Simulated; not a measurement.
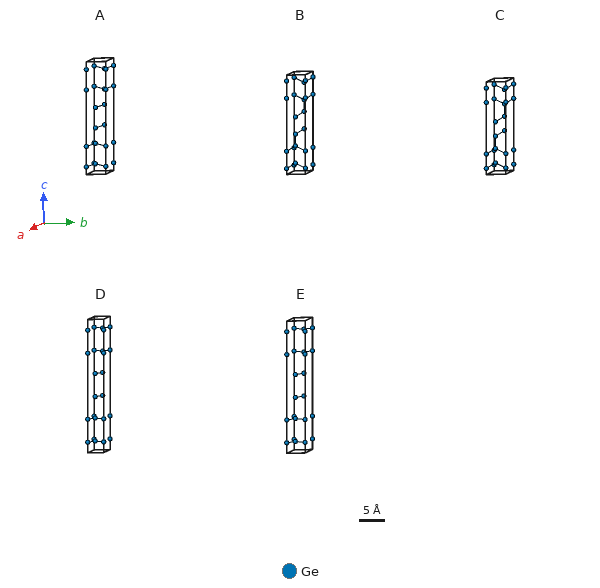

5 geometries from one relaxation of a crystal of Ge (a generated structure, set up in R-3m) (coarse preliminary run), in shuffled order. The picture is a ball-and-stick view of the conventional cell (3 times the calculation's cell), seen slightly off an axis. Lengths and directions refer to the drawn axes.

Case: C → Ge on all its sites, cell and atoms relaxed.

The calculation used DFT LDA, scalar-relativistic, plane waves, PAW. Settings: plane-wave cutoff 420 eV; k-point mesh 6 × 6 × 6; occupations gaussian; smearing width 0.1 eV; no spin polarisation; cell and atoms relaxed; force threshold 0.05 eV/Å; at most 60 steps.

Order the frames from highest to lowest energy.

Answer. D, E, A, B, C. They are steps 0, 3, 6, 9, 22, at +3380 meV per atom, +659 meV per atom, +362 meV per atom, +103 meV per atom relative to the last. The largest moves relative to the cell, 0.60 Å, are those of Ge atoms. The drawn cell changes as follows: a = b 3.265 → 3.995 Å (+22.4 %), c 27.681 → 19.226 Å (−30.5 %); the volume changes by +4.0 %. Near-neighbour distances that change, for instance: Ge–Ge 4.446 → 2.563 Å, Ge–Ge 1.885 → 2.462 Å. New bonds form, among them: Ge–Ge (4.45 → 2.56 Å). Bond angles that change, for instance: Ge–Ge–Ge 120.0° → 108.5°. The space group stays R-3m (No. 166). Over 19 accepted moves (22 points after the start) the energy falls by 3380 meV per atom. Largest force component: 0.038 eV/Å at the start, 0.018 eV/Å at the end. The pressure goes from 90.07 to −0.12 GPa. The line search rejected the trial step at point 12 of the run, counted from 0. The SCF was repeated twice at an unchanged geometry on a basis and grid sized afresh for the cell, which shifted the energy by 20.4 meV per atom at most. The run took 99 s on 1 thread of Intel(R) Xeon(R) Platinum 8488C (Sapphire Rapids), on a shared host, peak memory 0.41 GiB.
